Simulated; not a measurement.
System: BC24 (slab).

Input file:

```
crystal:
  lattice:
    - [4.9312517595, 0.0, 0.0]
    - [-2.4656258798, 4.2683435428, 0.0]
    - [0.0, 0.0, 25.7842703282]
  atoms:
    - { symbol: C, position: [0.3333498312, 0.1666996623, 0.3296583495] }
    - { symbol: C, position: [0.3333498311, 0.6666996623, 0.3296583495] }
    - { symbol: C, position: [0.8333498312, 0.1666996623, 0.3296583495] }
    - { symbol: C, position: [0.8333498311, 0.6666996623, 0.3296583495] }
    - { symbol: C, position: [0.6666501688, 0.3333003377, 0.3296583495] }
    - { symbol: C, position: [0.6666501688, 0.8333003377, 0.3296583495] }
    - { symbol: C, position: [0.1666501688, 0.3333003377, 0.3296583495] }
    - { symbol: C, position: [0.1666501688, 0.8333003377, 0.3296583495] }
    - { symbol: C, position: [0.5833498311, 0.1666996623, 0.4612166648] }
    - { symbol: C, position: [0.5833498311, 0.6666996623, 0.4612166648] }
    - { symbol: C, position: [0.0833498312, 0.1666996623, 0.4612166648] }
    - { symbol: C, position: [0.0833498311, 0.6666996623, 0.4612166648] }
    - { symbol: C, position: [0.9166501688, 0.3333003377, 0.4612166648] }
    - { symbol: C, position: [0.9166501688, 0.8333003377, 0.4612166648] }
    - { symbol: C, position: [0.4166501688, 0.3333003377, 0.4612166648] }
    - { symbol: C, position: [0.4166501688, 0.8333003377, 0.4612166648] }
    - { symbol: C, position: [0.8333498312, 0.1666996623, 0.59277498] }
    - { symbol: C, position: [0.8333498311, 0.6666996623, 0.59277498] }
    - { symbol: C, position: [0.3333498312, 0.1666996623, 0.59277498] }
    - { symbol: C, position: [0.3333498311, 0.6666996623, 0.59277498] }
    - { symbol: C, position: [0.1666501688, 0.3333003377, 0.59277498] }
    - { symbol: C, position: [0.1666501688, 0.8333003377, 0.59277498] }
    - { symbol: C, position: [0.6666501688, 0.3333003377, 0.59277498] }
    - { symbol: C, position: [0.6666501688, 0.8333003377, 0.59277498] }
    - { symbol: B, position: [0.5162672472, 0.7581999023, 0.6501743162], spin: 1.0 }
basis:
  ecutwfc: 420
kpoints:
  mp_grid: { grid: [6, 6, 1] }
hamiltonian:
  xc: pbe
  dispersion: d3bj
scf:
  occupations: { method: gaussian, width: 0.05 }
output:
  forces: true
  eigenvalues: true
  populations: true
  write_density: true
  write_potential: true
  elf: true
  volumetric_format: npy
magnetization:
  spin_polarized: true
relax:
  adjacent_minimum: "off"
  f_tol: 0.02
  max_steps: 70
  constraints: [{ sites: [0, 1, 2, 3, 4, 5, 6, 7] }]
efield:
  axis: 3
  dipole_correction: true
  ramp_width: 0.04
```

Command:

```sh
dft run input.yaml --threads 4 --pin off --max-ram 10240MiB --backend cpu --events-out ev --progress --plain --runs-dir out
```

The fields are those of the run's last geometry, not of the input's.

The program warned that a starting moment wasn't kept; spin-polarised, but the moments vanished.

Method: DFT PBE+D3(BJ), scalar-relativistic, plane waves, PAW.

Question: What will maps of the valence pseudo-density and electron localisation function show?

Answer: C–C (1.42 Å): ρ at the midpoint is about 2 e/Å³; the ELF peaks at about 0.95 between the atoms.

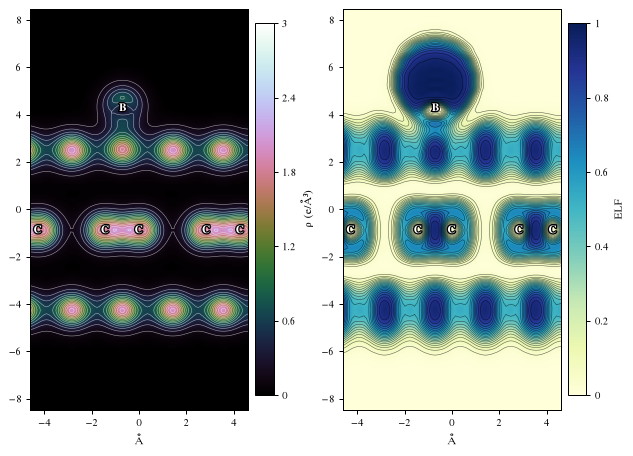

Computed valence pseudo-density and electron localisation function on the (110) plane of the calculation cell, a cut from vacuum to vacuum, in this order. Atoms just off the plane (C, 0.6 Å away) can leave unmarked features too.

In a PAW calculation such maps are meaningful between the atoms, not at the nuclei.

Cost: the PBE+D3(BJ) relaxation behind this (25 atoms in its input) took 15 min (wall time) on 4 threads of Arm Neoverse V1, with a peak memory of 2 GiB. The host was shared, so the time is rough. The program was a development build.
